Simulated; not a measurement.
**What a change does: single-point calculation on TaO₂**

System: TaO₂ (P4₂/mnm, 6 atoms in the cell).
Method of the first run: DFT PBEsol, scalar-relativistic, plane waves, PAW, no spin polarisation.

The structure derives from a Materials Project entry. Text and figures count atoms from 1; the logs count them from 0 in places.

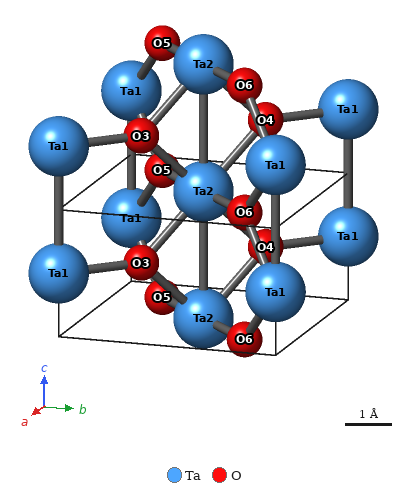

**Figure 1.** The structure as given in the input (ball-and-stick view of the cell of the calculation, repeated 1 × 1 × 2, seen slightly off an axis; atoms are numbered from 1 in the order of the input). An atom can appear more than once, as a periodic image.

Input file, the first run:
```yaml
crystal:
  lattice:
    - [5.007146, 0.0, 0.0]
    - [0.0, 5.007146, 0.0]
    - [0.0, 0.0, 2.876101]
  atoms:
    - { symbol: Ta, position: [0.0, 0.0, 0.5] }
    - { symbol: Ta, position: [0.5, 0.5, 0.0] }
    - { symbol: O, position: [0.714724, 0.285276, 0.5] }
    - { symbol: O, position: [0.285276, 0.714724, 0.5] }
    - { symbol: O, position: [0.214724, 0.214724, 0.0] }
    - { symbol: O, position: [0.785276, 0.785276, 0.0] }
basis:
  ecutwfc: 420
kpoints:
  mp_grid: { grid: [8, 8, 12] }
hamiltonian:
  xc: pbesol
scf:
  occupations: { method: gaussian, width: 0.1 }
output:
  forces: true
  stress: true
  eigenvalues: true
  populations: true
```

Command:
```bash
dft run input.yaml --threads 1 --pin off --max-ram 2560MiB --backend cpu --events-out ev --progress --plain --runs-dir out
```

Hardware: 1 thread of Intel Xeon @ 2.50GHz (Skylake/Cascade Lake), 189 GiB of memory available, shared host.

Output, shortened to warnings, some set-up lines, iterations and results (the first run):
```
Basis set: ecut = 420 eV, 1413 PW (Γ), exchange–correlation on 72×72×40 points (8 copies of the dense FFT grid, shifted against one another)
Symmetry: 16 space group operations
k-points: 105 of 768
Initial density: superposition of atomic densities (neutral atoms: chi_scale 0, normalization atom), corrected by the library's trained network
[...]
SCF iter   1: F=—  HF=-21862.022188 eV  |F-HF|=—  |Δ(HF+E_count)|=         —  Δρ=1.71e-2  dr2=1.63e-1  ethr=1.77e-3  ⟨swp⟩=5.5  Hψ=13797  notcnv=0  defer=3
SCF iter   2: F=—  HF=-21862.001613 eV  |F-HF|=—  |Δ(HF+E_count)|=   2.06e-2  Δρ=1.24e-2  dr2=6.50e-2  ethr=3.27e-4  ⟨swp⟩=2.0  Hψ=6356  notcnv=0  defer=106
SCF iter   3: F=—  HF=-21861.984362 eV  |F-HF|=—  |Δ(HF+E_count)|=   1.73e-2  Δρ=8.09e-4  dr2=4.07e-4  ethr=1.30e-4  ⟨swp⟩=2.0  Hψ=5394  notcnv=0  defer=106
SCF iter   4: F=—  HF=-21861.984333 eV  |F-HF|=—  |Δ(HF+E_count)|=   2.83e-5  Δρ=1.53e-4  dr2=1.92e-5  ethr=8.14e-7  ⟨swp⟩=2.0  Hψ=4529  notcnv=0  defer=106
SCF iter   5: F=—  HF=-21861.984282 eV  |F-HF|=—  |Δ(HF+E_count)|=   5.07e-5  Δρ=3.82e-5  dr2=8.53e-7  ethr=3.83e-8  ⟨swp⟩=2.3  Hψ=5053  notcnv=0  defer=106
SCF iter   6: F=-21861.984283 eV  HF=-21861.984283 eV  |F-HF|=3.83e-9  |Δ(HF+E_count)|=   9.60e-8  Δρ=8.44e-6  dr2=2.62e-8  ethr=2.00e-10  ⟨swp⟩=9.9  Hψ=15801  notcnv=0
SCF 1 converged in 6 iterations: F = -21861.984283 eV  dr2 = 2.62e-8
SCF converged after 6 iterations
Free energy (F): -21861.984283 eV
Harris-Foulkes:  -21861.984283 eV  (|F-HF|=3.83e-9)
Internal energy: -21861.967677 eV  (E = F + TS)
E sigma→0 (E₀):  -21861.975980 eV
Entropy (-TS):   -0.016605 eV (-2.768 meV/atom)
Fermi energy:    13.108873 eV
--- Per-component energies (eV) ---
  E_band       = -359.869519
  E_kinetic    = 1426.285387
  E_local      = -2875.875448  (includes V_loc(G=0)·N_el)
  E_nonlocal   = 226.256661
  E_hartree    = 1007.160309
  E_xc         = -722.505979
  E_vxc        = -777.824935  (∫ρ·V_xc dr)
  E_paw        = -17154.474848  (= ΣΔE_a)
  E_vpaw       = -373.039492  (= ΣTr[D̂ρ^β])
  E_aug_tail   = 0.010335  (compensation charges beyond the density's cutoff)
  E_ewald      = -3769.392539
  E_core_change = 0.568445  (= ΣΔE_core)
  E_smearing   = -0.016605  (= −TS)
  E_closure    = 0.000000  (closes the sum)
  Σ components = -21861.984283   (vs F -21861.984283, Δ=0.00e0)
--- Forces (eV/Å), atoms counted from 1 ---
  atom   1  Ta     0.00000000    -0.00000000     0.00000000
  atom   2  Ta     0.00000000     0.00000000     0.00000000
  atom   3  O     -0.12936211     0.12936211     0.00000000
  atom   4  O      0.12936211    -0.12936211     0.00000000
  atom   5  O     -0.12936211    -0.12936211     0.00000000
  atom   6  O      0.12936211     0.12936211     0.00000000
  max |Σ_I F_I| component: 8.33e-17 eV/Å
--- Stress (GPa, compression-positive) ---
       -8.122570       0.000000       0.000000
        0.000000      -8.122570       0.000000
        0.000000       0.000000      -8.605890
  P = ⅓ Tr σ = -8.2837 GPa (-82.837 kbar)
--- Löwdin populations: 6 sites ---
  site symbol       q [e]
     0     Ta     11.5999
     1     Ta     11.5999
     2      O      6.6473
     3      O      6.6473
     4      O      6.6473
     5      O      6.6473
  spilling = 0.004217 (of n_electrons = 50.000000)
```

For the second run the input was changed thus:
```diff
-  occupations: { method: gaussian, width: 0.1 }
+  occupations: { method: fermi_dirac, width: 0.2 }
+  n_extra_bands: 12
-  populations: true
```

What does this change do to the results?

The total energy of the second run is 2.1 meV per atom lower, which measures the change of settings and not a stability. The pressure goes from −8.28 to −8.04 GPa. The largest force goes from 0.183 to 0.279 eV/Å. The number of SCF iterations is the same.

Output, shortened to warnings, some set-up lines, iterations and results (the second run):
```
Basis set: ecut = 420 eV, 1413 PW (Γ), exchange–correlation on 72×72×40 points (8 copies of the dense FFT grid, shifted against one another)
Symmetry: 16 space group operations
k-points: 105 of 768
Initial density: superposition of atomic densities (neutral atoms: chi_scale 0, normalization atom), corrected by the library's trained network
[...]
SCF iter   1: F=—  HF=-21862.168408 eV  |F-HF|=—  |Δ(HF+E_count)|=         —  Δρ=1.75e-2  dr2=1.72e-1  ethr=1.77e-3  ⟨swp⟩=5.0  Hψ=16663  notcnv=0  defer=13
SCF iter   2: F=—  HF=-21862.167768 eV  |F-HF|=—  |Δ(HF+E_count)|=   6.40e-4  Δρ=1.75e-2  dr2=1.52e-1  ethr=3.44e-4  ⟨swp⟩=2.0  Hψ=7673  notcnv=0  defer=90
SCF iter   3: F=—  HF=-21862.128610 eV  |F-HF|=—  |Δ(HF+E_count)|=   3.92e-2  Δρ=6.92e-4  dr2=1.94e-4  ethr=3.05e-4  ⟨swp⟩=2.0  Hψ=5483  notcnv=0  defer=90
SCF iter   4: F=—  HF=-21862.128714 eV  |F-HF|=—  |Δ(HF+E_count)|=   1.04e-4  Δρ=1.13e-4  dr2=6.36e-6  ethr=3.88e-7  ⟨swp⟩=2.3  Hψ=5855  notcnv=0  defer=84
SCF iter   5: F=—  HF=-21862.128671 eV  |F-HF|=—  |Δ(HF+E_count)|=   4.24e-5  Δρ=3.40e-5  dr2=3.26e-7  ethr=1.27e-8  ⟨swp⟩=2.7  Hψ=6175  notcnv=0  defer=63
SCF iter   6: F=-21862.128672 eV  HF=-21862.128672 eV  |F-HF|=6.29e-9  |Δ(HF+E_count)|=   2.48e-7  Δρ=6.02e-6  dr2=1.49e-8  ethr=2.00e-10  ⟨swp⟩=8.6  Hψ=15580  notcnv=0
SCF 1 converged in 6 iterations: F = -21862.128672 eV  dr2 = 1.49e-8
SCF converged after 6 iterations
Free energy (F): -21862.128672 eV
Harris-Foulkes:  -21862.128672 eV  (|F-HF|=6.29e-9)
Internal energy: -21861.848733 eV  (E = F + TS)
E sigma→0 (E₀):  -21861.988702 eV
Entropy (-TS):   -0.279939 eV (-46.656 meV/atom)
Fermi energy:    13.067588 eV
--- Per-component energies (eV) ---
  E_band       = -359.820552
  E_kinetic    = 1426.447455
  E_local      = -2875.849713  (includes V_loc(G=0)·N_el)
  E_nonlocal   = 226.270583
  E_hartree    = 1007.077107
  E_xc         = -722.496620
  E_vxc        = -777.811059  (∫ρ·V_xc dr)
  E_paw        = -17154.483785  (= ΣΔE_a)
  E_vpaw       = -373.040562  (= ΣTr[D̂ρ^β])
  E_aug_tail   = 0.010334  (compensation charges beyond the density's cutoff)
  E_ewald      = -3769.392539
  E_core_change = 0.568445  (= ΣΔE_core)
  E_smearing   = -0.279939  (= −TS)
  E_closure    = 0.000000  (closes the sum)
  Σ components = -21862.128672   (vs F -21862.128672, Δ=0.00e0)
--- Forces (eV/Å), atoms counted from 1 ---
  atom   1  Ta     0.00000000    -0.00000000     0.00000000
  atom   2  Ta     0.00000000     0.00000000     0.00000000
  atom   3  O     -0.19734313     0.19734313     0.00000000
  atom   4  O      0.19734313    -0.19734313     0.00000000
  atom   5  O     -0.19734313    -0.19734313     0.00000000
  atom   6  O      0.19734313     0.19734313     0.00000000
  max |Σ_I F_I| component: 0.00e0 eV/Å
--- Stress (GPa, compression-positive) ---
       -8.300938       0.000000       0.000000
        0.000000      -8.300938       0.000000
        0.000000       0.000000      -7.530446
  P = ⅓ Tr σ = -8.0441 GPa (-80.441 kbar)
```

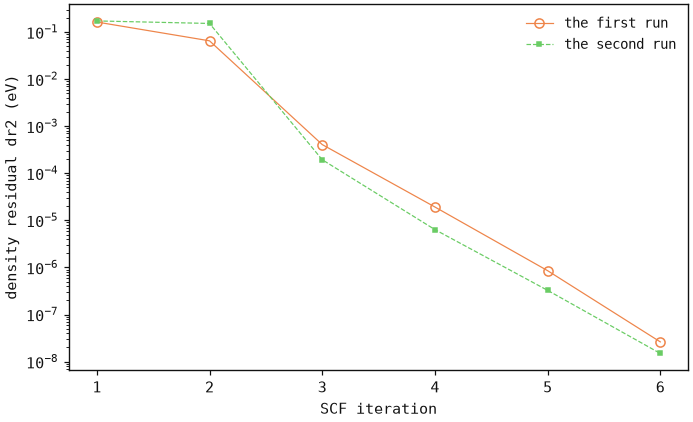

**Figure 2.** Convergence of the two runs: density residual dr2 against the SCF iteration. The first run takes 6 iterations in all, and the second run takes 6.

The two runs side by side:

| quantity | the first run | the second run |
| --- | --- | --- |
| outcome | converged | converged |
| free energy per atom (eV) | −3643.6640 | −3643.6881 |
| energy per atom, smearing taken to zero (eV) | −3643.6627 | −3643.6648 |
| gap on the mesh (eV) | 0.00 | 0.00 |
| pressure (GPa) | −8.28 | −8.04 |
| largest force (eV/Å) | 0.183 | 0.279 |
| SCF iterations | 6 | 6 |
| irreducible k-points | 105 | 105 |
| plane waves at Γ | 1413 | 1413 |
| wall time (shared host) | 29 s | 26 s |

For both runs: Spin–orbit coupling is left out, which matters for Ta. For the first run: The cell is under a tension of 8.3 GPa at this level, so it is not at its volume of zero pressure. For the second run: The cell is under a tension of 8.0 GPa at this level, so it is not at its volume of zero pressure.
